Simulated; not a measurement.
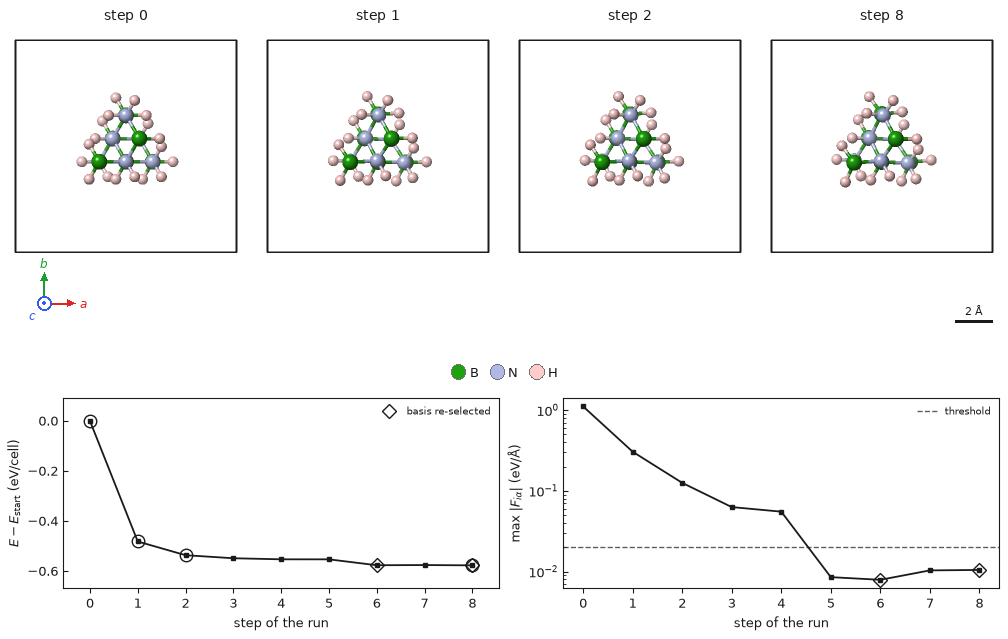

Frames of a relaxation of a wire of composition BH₃N, marked on the history of the run. The picture is a ball-and-stick view of the cell of the calculation, with the vacuum cut short, seen along the c axis.

Case: wire along [1 1 1], 12 atoms a period, capped with H.

These are results of DFT PBE, scalar-relativistic, plane waves, PAW, not measurements. (plane-wave cutoff 420 eV; k-point mesh 1 × 1 × 6; occupations gaussian; smearing width 0.05 eV; no spin polarisation; cell relaxed at fixed a, b, alpha, beta, gamma; force threshold 0.02 eV/Å; at most 45 steps)

What happens along the run?

The largest moves relative to the centre of the atoms, 0.20 Å, are those of H atoms. Largest moves by element: H 0.20 Å, N 0.09 Å, B 0.08 Å. Along the periodic axis the drawn cell goes c 6.278 → 6.443 Å (+2.6 %). Some distances before and after: B–N 1.570 → 1.603 Å, B–H 1.190 → 1.220 Å, B–N 1.570 → 1.581 Å, H–N 1.020 → 1.027 Å. Among the angles between lasting bonds that change: B–N–B 109.5° → 115.4°, B–N–B 109.5° → 114.3°, H–N–H 109.5° → 105.2°. The energy falls by 0.577 eV per cell of the calculation in 6 accepted moves (8 points after the start). The largest force component goes from 1.1 to 0.01 eV/Å. The SCF was repeated twice at an unchanged geometry on a basis and grid sized afresh for the cell, which shifted the energy by 23.5 meV per cell of the calculation at most. Energy changes below include the shifts from bases selected anew. From step 0 to 1: H atoms move most (0.14 Å), energy −0.482 eV per cell of the calculation. From step 1 to 2: H atoms move most (0.05 Å), energy −54.8 meV per cell of the calculation. From step 2 to 8: H atoms move most (0.08 Å), energy −40.5 meV per cell of the calculation.

```tsv
step	E − E(0), meV/atom	largest force component, eV/Å	note
0	0.00	1.1135	
1	-16.06	0.3059	
2	-17.89	0.1258	
3	-18.30	0.0630	
4	-18.44	0.0553	
5	-18.44	0.0085	
6	-19.23	0.0079	same geometry, new basis
7	-19.20	0.0104	
8	-19.24	0.0105	same geometry, new basis
```

A run of the PBE cell relaxation behind this (30 atoms in its input) needed 2.5 min of wall time on 4 threads of Arm Neoverse V1, with a peak memory of 1.7 GiB. Launch command: `dft run input.yaml --threads 4 --pin off --max-ram 11264MiB --backend cpu --events-out ev --progress --plain --runs-dir out`. The host was shared, and the program was a development build.
